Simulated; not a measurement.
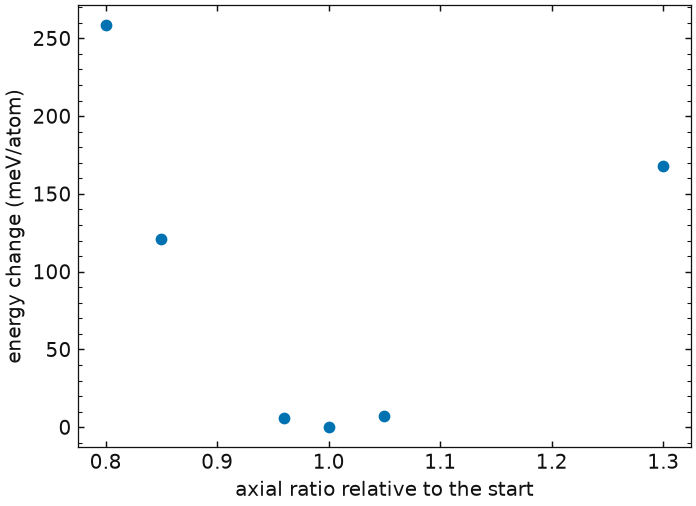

The figure shows the energy change against relative axial ratio for YOF, space group R-3m (No. 166).

Starting cell:
```
CELL_PARAMETERS angstrom
1.90975 1.10260 6.36963
-1.90975 1.10260 6.36963
0.00000 -2.20519 6.36963
ATOMIC_POSITIONS crystal
Y 0.24083 0.24083 0.24083
Y 0.75917 0.75917 0.75917
O 0.12181 0.12181 0.12181
O 0.87819 0.87819 0.87819
F 0.37007 0.37007 0.37007
F 0.62993 0.62993 0.62993
```

Calculation: deformation of a crystal at fixed volume, lengths along the axis scaled against those across it, fractional coordinates fixed, by plane-wave density functional theory with PAW datasets, free energies less that of the undisturbed cell; scalar-relativistic. Level: PBE, no spin polarisation.

- wave cutoff: 420 eV
- k mesh: 12×12×12
- occupations: Gaussian
- smearing width: 0.05 eV
- k shift: (0, 0, 0) (mesh steps)
- start: relaxed
- path: axial
- axis direction: (0, 0, 1) (Cartesian unit vector)

The points at relative axial ratio 0.92, 1.10 and 1.20 are left out of the plot. What values does the calculation give there?

```tsv
axial ratio relative to the start	energy change (meV/atom)
0.92	27
1.10	27
1.20	88
```

Note: the atomic fractions, and in a volume scan the shape, are frozen while scaling, which makes layered, chain and framework solids too stiff.

Cost: 9 of the runs behind this (PBE single point; inputs of 6 atoms) took 5.3 to 7.7 s of wall time each (median 5.6 s), on one thread of AMD EPYC 9R45 (Zen 5). Launch command: `dft run input.yaml --threads 1 --pin off --max-ram 2560MiB --backend cpu --events-out ev --progress --plain --runs-dir out`. The hosts were shared, so the times are rough. The program was a development build.
